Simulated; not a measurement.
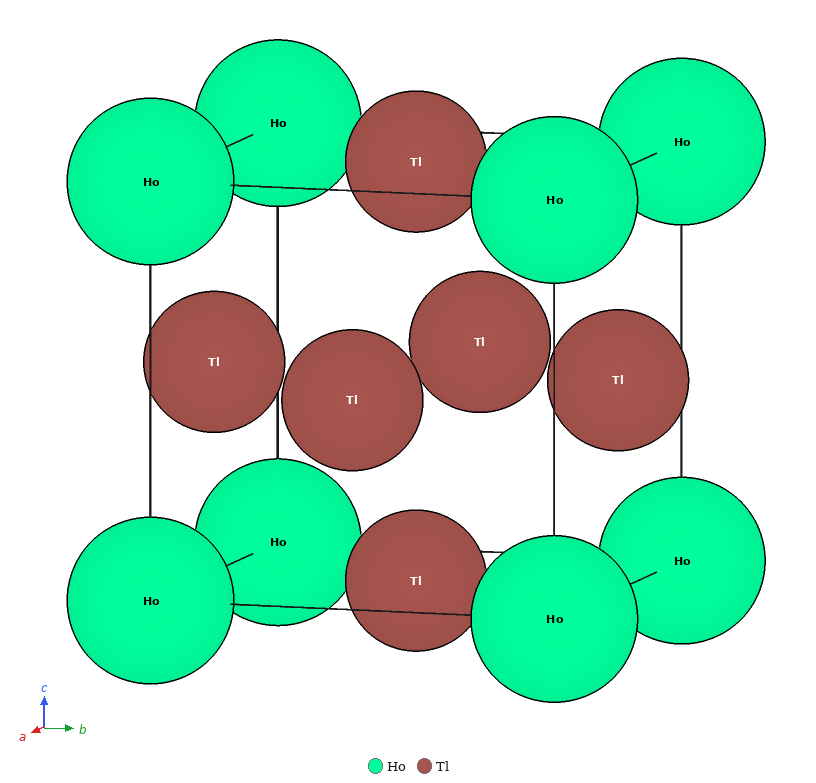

Drawn in the spheres-only manner and seen slightly off an axis. Thin lines show the conventional unit cell, with boundary atoms drawn in all their periodic places.

Q: What is the chemical formula?

A: HoTl3. The cell holds 1 Ho, 3 Tl, counting shared atoms by their share.

Q: Give the crystal system and centring.

A: Primitive cubic.

Q: What space-group symmetry does the structure have?

A: Pm-3m (No. 221), with Ho on 1a and Tl on 3c.

Q: Identify the structure type.

A: Cu₃Au (L1₂) type.

Its origin is a structure as deposited in the Crystallography Open Database. Earlier steps of the study may have refined or changed the cell and positions. The program was used for an electronic-structure calculation on it.

The run behind this (8 atoms in its input) needed 7.6 min of wall time on 2 threads (processor not recorded). The program was a development build.
